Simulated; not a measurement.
**Single-point calculation of Al$_{3}$Ni$_{5}$**

- system: Al$_{3}$Ni$_{5}$ (Amm2, 8 atoms in the cell)
- method: DFT PBEsol, scalar-relativistic, plane waves, PAW, no spin polarisation

The structure derives from a Materials Project entry. It belongs to a series of runs on one base structure; here: mode 4 (125.4 1/cm) frozen in, largest displacement +0.175 A. Figures and captions count atoms from 1; the log counts them from 0 in places.

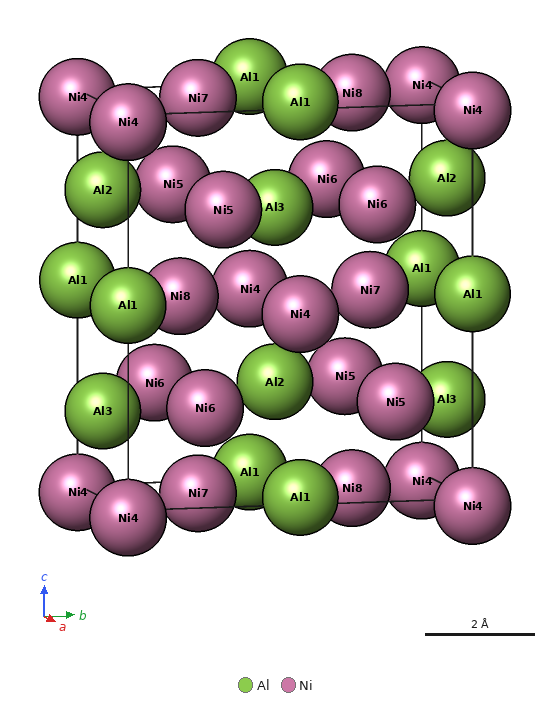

**Figure 1.** The structure (spheres-only view of the cell 2 times as large as that of the calculation, set on its symmetry axes, seen slightly off an axis; atoms are numbered from 1 in the order of the input). An atom can appear more than once, as a periodic image.

**Input**
```yaml
crystal:
  lattice:
    - [3.2933322733, -3.6919375996, 0.0]
    - [3.2933322733, 3.6919375996, 0.0]
    - [0.0, 0.0, 3.7203545688]
  atoms:
    - { symbol: Al, position: [0.5182083939, 0.4817916061, 0.0] }
    - { symbol: Al, position: [0.7787032817, 0.2212967183, 0.5] }
    - { symbol: Al, position: [0.2193255241, 0.7806744759, 0.5] }
    - { symbol: Ni, position: [-0.018253648, 0.018253648, 0.0] }
    - { symbol: Ni, position: [0.0287692462, 0.5241112295, 0.0] }
    - { symbol: Ni, position: [0.4758887705, -0.0287692462, 0.0] }
    - { symbol: Ni, position: [0.279302977, 0.273171637, 0.5] }
    - { symbol: Ni, position: [0.726828363, 0.720697023, 0.5] }
basis:
  ecutwfc: 420
kpoints:
  mp_grid: { grid: [8, 8, 10] }
hamiltonian:
  xc: pbesol
scf:
  occupations: { method: gaussian, width: 0.15 }
output:
  forces: true
  stress: true
  eigenvalues: true
  write_density: true
  write_potential: true
  elf: true
  volumetric_format: npy
```

Command:
```bash
dft run input.yaml --threads 2 --pin off --max-ram 5120MiB --backend cpu --events-out ev --progress --plain --runs-dir out
```

**Log**
```
Engine: dft, x86_64-unknown-linux-gnu
Pseudopotentials: kind: paw
Pseudopotential: Al, paw, valence charge 3, recommended cutoff 420 eV (normal), Al.paw
Pseudopotential: Ni, paw, valence charge 18, recommended cutoff 420 eV (normal), Ni.paw
Functional definition: PBEsol
  exchange = pbesol_x
  correlation = pbesol_c
Crystal: 8 atoms, lattice volume = 90.470 Å³
Basis set: ecut = 420 eV, 1779 PW (Γ), exchange–correlation on 72×72×50 points (8 copies of the dense FFT grid, shifted against one another)
Bands: 60, of which v1, the nominal top of the filled ones, is band 50 counted from 1 (49 counted from 0)
Symmetry: 4 space group operations
Space group: Amm2 (ITA 38), of the structure as read, at distance tolerance 4.5e-5 Å
k-points: 126 of 640 (time reversal used)
Non-local potential: Al, projectors of the file, l = 0: 2, l = 1: 2, l = 2: 1
Non-local potential: Ni, projectors of the file, l = 0: 3, l = 1: 2, l = 2: 3, l = 3: 1
PAW form: soft (Blöchl's): semilocal exchange-correlation on the pseudo side does not see the compensation charge
PAW frozen core: Al, regenerated for the run's functional, and the local potential with it (the file was generated under x = pbe(κ = 0.804, μ = 0.2195149727645171), c = pbe(β = 0.06672455060314922))
PAW frozen core: Ni, regenerated for the run's functional, and the local potential with it (the file was generated under x = pbe(κ = 0.804, μ = 0.2195149727645171), c = pbe(β = 0.06672455060314922))
PAW one-centre angular grid: Al, 110 points (default); XC on 64 Gauss nodes
PAW one-centre angular grid: Ni, 590 points (default); XC on 64 Gauss nodes
Initial density: superposition of atomic densities (neutral atoms: chi_scale 0, normalization atom), corrected by the library's trained network
Initial wavefunctions: pseudopotential atomic-orbital guess
Functional: x = pbesol(κ = 0.804, μ = 0.12345679012345678), c = pbesol(β = 0.046)
SCF iter   1: F=—  HF=-30603.033352 eV  |F-HF|=—  |Δ(HF+E_count)|=         —  Δρ=2.48e-2  dr2=3.32e-1  ethr=1.77e-3  ⟨swp⟩=6.8  Hψ=28925  notcnv=0  defer=30
preconditioner: auto → Kerker (q_TF=auto, 2.770 Å⁻¹)  [metal: Δε(μ)=0.005 eV  Ē_g=6.919 eV  σ=0.150 eV  W_gap=0.02  n_scr=34 (ndim 8)  ℏωp=30.0 eV  f_vac=0.000  D(μ)=3.83/eV (n_scr^D=34)]
SCF iter   2: F=—  HF=-30602.988153 eV  |F-HF|=—  |Δ(HF+E_count)|=   4.52e-2  Δρ=6.22e-3  dr2=2.64e-2  ethr=3.36e-4  ⟨swp⟩=3.0  Hψ=14809  notcnv=0  defer=402
SCF iter   3: F=—  HF=-30602.984710 eV  |F-HF|=—  |Δ(HF+E_count)|=   3.44e-3  Δρ=1.67e-3  dr2=2.68e-3  ethr=2.67e-5  ⟨swp⟩=1.1  Hψ=7222  notcnv=0  defer=402
SCF iter   4: F=—  HF=-30602.984237 eV  |F-HF|=—  |Δ(HF+E_count)|=   4.73e-4  Δρ=3.43e-4  dr2=8.35e-5  ethr=2.71e-6  ⟨swp⟩=2.1  Hψ=10632  notcnv=0  defer=402
SCF iter   5: F=—  HF=-30602.984312 eV  |F-HF|=—  |Δ(HF+E_count)|=   7.51e-5  Δρ=8.97e-5  dr2=9.47e-6  ethr=8.44e-8  ⟨swp⟩=2.3  Hψ=11923  notcnv=0  defer=402
SCF iter   6: F=—  HF=-30602.984311 eV  |F-HF|=—  |Δ(HF+E_count)|=   1.69e-6  Δρ=4.24e-5  dr2=1.87e-6  ethr=9.57e-9  ⟨swp⟩=2.1  Hψ=10456  notcnv=0  defer=402
SCF iter   7: F=—  HF=-30602.984311 eV  |F-HF|=—  |Δ(HF+E_count)|=   2.47e-7  Δρ=1.29e-5  dr2=1.00e-7  ethr=1.01e-10  ⟨swp⟩=12.3  Hψ=56610  notcnv=0
SCF iter   8: F=-30602.984310 eV  HF=-30602.984310 eV  |F-HF|=4.57e-9  |Δ(HF+E_count)|=   1.43e-8  Δρ=2.76e-6  dr2=6.28e-9  ethr=1.01e-10  ⟨swp⟩=7.0  Hψ=45505  notcnv=0
SCF 1 converged in 8 iterations: F = -30602.984310 eV  dr2 = 6.28e-9
  greatest PAW one-centre occupation: 1.001 electrons in one spin orbital (limit 2), on the Ni atom at site 7 (counted from 0), in its partial waves of l = 1
```

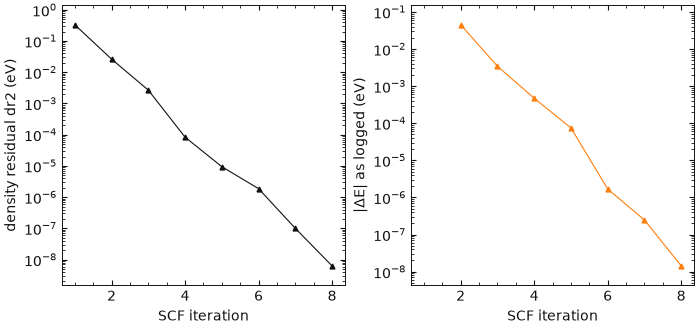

**Figure 2.** Convergence of the self-consistent field: density residual dr2 and size of the energy change against the SCF iteration. The residual falls at every step.

```
SCF converged after 8 iterations
Free energy (F): -30602.984310 eV
Harris-Foulkes:  -30602.984310 eV  (|F-HF|=4.57e-9)
Internal energy: -30602.940209 eV  (E = F + TS)
E sigma→0 (E₀):  -30602.962260 eV
Entropy (-TS):   -0.044101 eV (-5.513 meV/atom)
Fermi energy:    15.295965 eV
--- Per-component energies (eV) ---
  E_band       = -1592.355857
  E_kinetic    = 1505.357485
  E_local      = -21180.005569  (includes V_loc(G=0)·N_el)
  E_nonlocal   = 3218.329947
  E_hartree    = 9076.374503
  E_xc         = -548.197810
  E_vxc        = -643.992804  (∫ρ·V_xc dr)
  E_paw        = -9347.891832  (= ΣΔE_a)
  E_vpaw       = -2644.784866  (= ΣTr[D̂ρ^β])
  E_aug_tail   = 0.002242  (compensation charges beyond the density's cutoff)
  E_ewald      = -13327.953036
  E_core_change = 1.043861  (= ΣΔE_core)
  E_smearing   = -0.044101  (= −TS)
  E_closure    = -0.000000  (closes the sum)
  Σ components = -30602.984310   (vs F -30602.984310, Δ=0.00e0)
--- Forces (eV/Å), atoms counted from 1 ---
  atom   1  Al     0.00000000     0.24015267     0.00000000
  atom   2  Al     0.00000000    -0.05362713     0.00000000
  atom   3  Al     0.00000000     0.02651990     0.00000000
  atom   4  Ni     0.00000000    -0.48129916     0.00000000
  atom   5  Ni    -0.64789587     0.04944075     0.00000000
  atom   6  Ni     0.64789587     0.04944075     0.00000000
  atom   7  Ni     0.00535834     0.08468635     0.00000000
  atom   8  Ni    -0.00535834     0.08468635     0.00000000
  max |Σ_I F_I| component: 4.67e-7 eV/Å
--- Stress (GPa, compression-positive) ---
       -0.659065       0.000000       0.000000
        0.000000      -0.036485       0.000000
        0.000000       0.000000       2.396239
  P = ⅓ Tr σ = 0.5669 GPa (5.669 kbar)
--- Band table (eV; the first three rows and the last of 126) ---
  k-point 0: bands = ["-87.7287", "-87.7275", "-87.6804", "-87.6801", "-87.4954", "-48.3221", "-48.3160", "-48.2953", "-48.2899", "-48.2843", "-48.2672", "-48.2668", "-48.2541", "-48.2444", "-48.2266", "-48.1922", "-48.1855", "-48.1008", "-48.0597", "-47.9301", "4.3948", "9.1307", "9.3505", "10.2006", "10.8418", "10.9516", "11.5163", "11.5811", "11.7636", "12.0432", "12.0893", "12.3344", "12.4446", "12.9643", "13.1132", "13.1860", "13.2202", "13.4925", "13.6207", "13.7653", "13.7902", "13.9333", "13.9837", "13.9961", "14.2130", "14.3648", "14.3879", "14.5533", "14.7464", "14.7472", "15.3551", "15.6776", "17.5469", "19.3884", "20.0870", "21.3633", "21.6025", "22.0905", "22.2072", "22.3713"]
  k-point 1: bands = ["-87.7287", "-87.7275", "-87.6804", "-87.6801", "-87.4954", "-48.3224", "-48.3162", "-48.2946", "-48.2887", "-48.2884", "-48.2669", "-48.2624", "-48.2557", "-48.2451", "-48.2278", "-48.1929", "-48.1834", "-48.1009", "-48.0597", "-47.9300", "4.5056", "9.1661", "9.3986", "10.2868", "10.8237", "11.0032", "11.4090", "11.6025", "11.7925", "12.0384", "12.1167", "12.3544", "12.4051", "12.8520", "13.0221", "13.1886", "13.2856", "13.5191", "13.6078", "13.7019", "13.7772", "13.8708", "13.9762", "13.9906", "14.1378", "14.1818", "14.3703", "14.4291", "14.5488", "15.2594", "15.3196", "15.6510", "17.7274", "19.6476", "20.3316", "20.4059", "20.9486", "21.2273", "22.0087", "22.1764"]
  k-point 2: bands = ["-87.7285", "-87.7275", "-87.6806", "-87.6801", "-87.4954", "-48.3230", "-48.3170", "-48.2954", "-48.2926", "-48.2843", "-48.2671", "-48.2602", "-48.2544", "-48.2462", "-48.2314", "-48.1949", "-48.1785", "-48.1010", "-48.0597", "-47.9300", "4.8355", "9.2579", "9.4733", "10.5002", "10.5325", "11.1274", "11.3374", "11.6731", "11.8831", "12.0271", "12.2099", "12.3363", "12.4134", "12.6856", "12.9155", "13.1083", "13.3088", "13.4627", "13.5250", "13.6073", "13.7101", "13.7373", "13.9530", "13.9883", "14.0251", "14.0574", "14.2122", "14.3697", "14.5469", "15.1218", "15.5456", "15.9473", "18.2218", "19.2427", "19.5352", "19.8865", "20.0246", "20.3941", "21.8920", "22.2467"]
  k-point 125: bands = ["-87.7280", "-87.7275", "-87.6806", "-87.6801", "-87.4958", "-48.3278", "-48.3140", "-48.3102", "-48.2835", "-48.2737", "-48.2674", "-48.2552", "-48.2473", "-48.2462", "-48.2420", "-48.1739", "-48.1641", "-48.1018", "-48.0903", "-47.9413", "8.9399", "8.9777", "9.1349", "9.2190", "9.3335", "10.1806", "10.7664", "11.0026", "12.0557", "12.3138", "12.4330", "12.5125", "12.5722", "12.5862", "12.6810", "12.8051", "13.0729", "13.0892", "13.4425", "13.5075", "13.5345", "13.5388", "13.6078", "13.7231", "13.9580", "13.9989", "14.0286", "14.1706", "14.3547", "15.1538", "15.2006", "15.4048", "15.4192", "21.7129", "21.7973", "22.2786", "22.2873", "22.5319", "23.0964", "23.5122"]
```

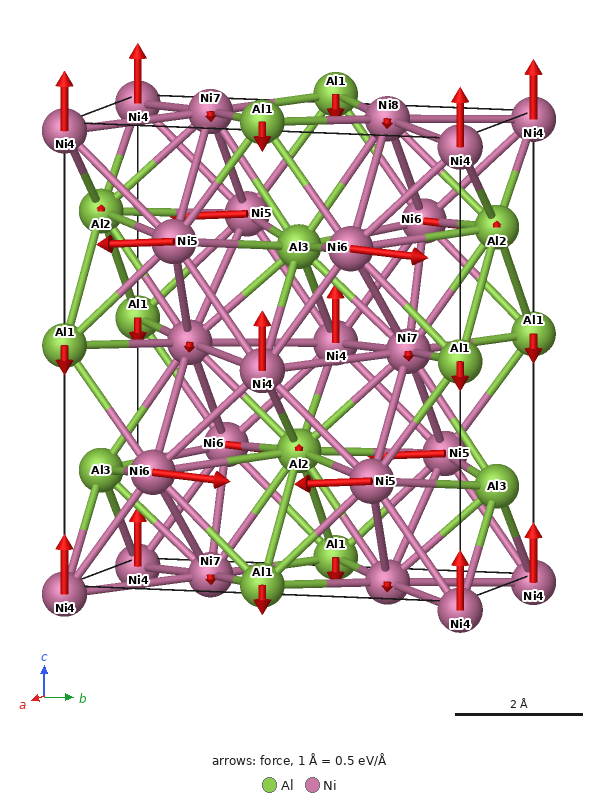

**Figure 3.** Forces on the atoms as red arrows (ball-and-stick view of the cell 2 times as large as that of the calculation, set on its symmetry axes, seen slightly off an axis; atoms are numbered from 1 in the order of the input); the smallest are left out. The largest act on Ni5, Ni6 (0.65 eV/Å); Ni4 (0.48 eV/Å); Al1 (0.24 eV/Å). The geometry is not a stationary point of this energy.

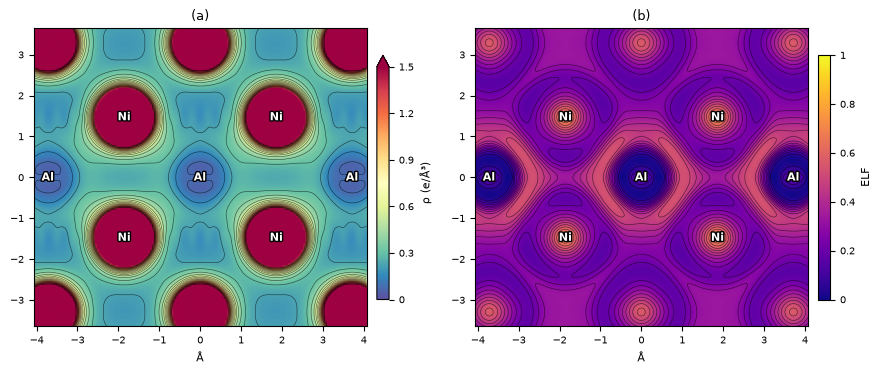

**Figure 4.** (a) valence electron density; (b) electron localisation function on the (001) plane of the conventional cell. The section cuts through Al and Ni sites. Al–Ni (2.38 Å): ρ is about 0.36 e/Å³ halfway; the ELF is about 0.40 at the midpoint, as expected for nearly free electrons, as in a simple metal. Away from the nuclei the density in this plane falls to 0.17 e/Å³ at its lowest. The strong features right at Ni lie inside the PAW spheres (semicore, d or f shells) and say nothing about bonding. Core electrons are frozen (PAW), so the fields are smoothed inside the atomic spheres.

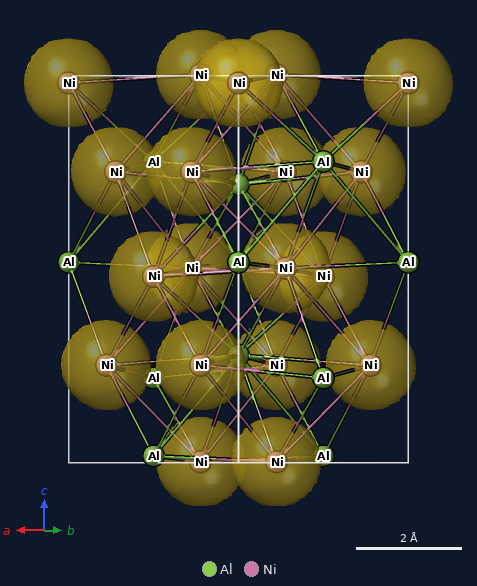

**Figure 5.** Isosurface of the valence charge density (pseudo) at 0.8 e/Å³ (yellow), seen along [110]. Sticks mark near contacts. The outline is the cell set on symmetry axes. At this value the density breaks into separate islands; it holds about 75 % of the electrons treated as valence (semicore included). It is pinched off along the Al–Ni (2.38 Å), Ni–Ni (2.48 Å), Al–Al (2.68 Å) and Al–Ni (2.42 Å) contacts. On the grid the lowest density along these lines, outside the cores, is 0.3 e/Å³ (Al–Ni, 2.38 Å), 0.34 e/Å³ (Ni–Ni, 2.48 Å), 0.23 e/Å³ (Al–Al, 2.68 Å) and 0.26 e/Å³ (Al–Ni, 2.42 Å).

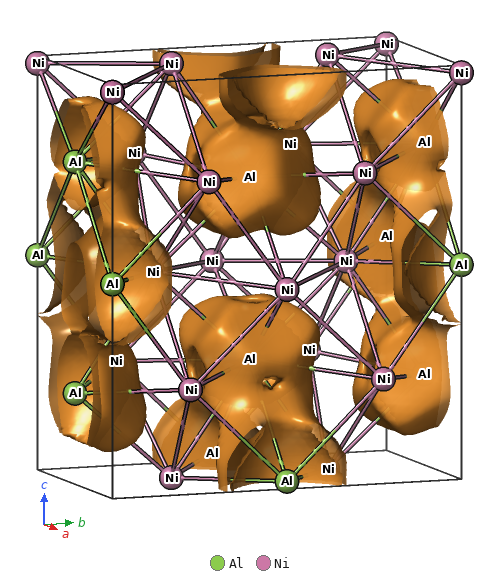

**Figure 6.** Isosurface of the ELF at 0.45 (orange), seen slightly off an axis. Only the valence region is drawn (cores and ρ < 0.01 e/Å³ removed). Sticks mark near contacts. The outline is the cell set on symmetry axes. Ni–Ni (2.48 Å): the ELF is about 0.25 at the midpoint (no localised pair between them).

**Key numbers**

| quantity | value |
| --- | --- |
| outcome | converged |
| space group (tolerance 0.01 Å) | Amm2 (38) |
| electrons treated | 99 |
| free energy | −30602.9843 eV |
| Fermi energy | 15.296 eV |
| gap on the k-point mesh | none (metallic) |
| pressure | 0.57 GPa |
| largest force (length of the vector) | 0.650 eV/Å |
| hardware | 2 threads of Intel Xeon (Sapphire Rapids), 32 GiB of memory available, shared host |
| wall time | 30 s (CPU time 60 s) |
| peak memory | 0.74 GiB |

**Remarks**

The run has no spin polarisation, so a magnetic state may lie lower.
